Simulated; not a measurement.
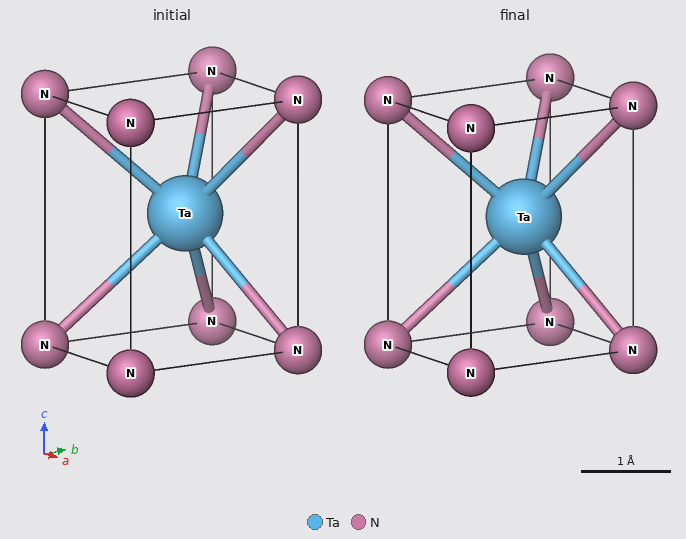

The structure of crystalline TaN (set up in P-6m2) before (left) and after (right) a relaxation, at one scale.

The picture is a ball-and-stick view of the cell of the calculation, seen slightly off an axis.

Case: relaxed at 40 GPa.

These are results of an electronic-structure code, DFT LDA, scalar-relativistic, plane waves, PAW, not measurements. (plane-wave cutoff 420 eV; k-point mesh 18 × 18 × 14; occupations fermi dirac; smearing width 0.15 eV; target pressure 40 GPa; no spin polarisation; cell and atoms relaxed; force threshold 0.001 eV/Å; at most 60 steps)

Describe what moved and what it gained.

After 5 accepted moves (7 points after the start) the energy has risen by 101 meV per atom. With the target pressure of 40 GPa, the enthalpy E + pV changes by −117 meV per atom. All forces vanish by symmetry, so only the cell relaxes. Pressure: 0.00 GPa at the start and 40.00 GPa at the end. At 2 points the geometry stayed and the basis and grid were re-selected for the new cell (energy shift of 2.3 meV per atom at most each time). No atom moves by more than 0.005 Å relative to the cell. The volume changes by −8.4 %, with a = b 2.907 → 2.818 Å (−3.1 %), c 2.851 → 2.780 Å (−2.5 %). Among the contacts that change: Ta–Ta 2.907 → 2.818 Å, Ta–Ta 2.851 → 2.780 Å, N–Ta 2.202 → 2.140 Å. The space group stays P-6m2 (No. 187). The run took 41 s on 1 thread of Intel(R) Xeon(R) Platinum 8488C (Sapphire Rapids) (shared host), peak memory 0.49 GiB.
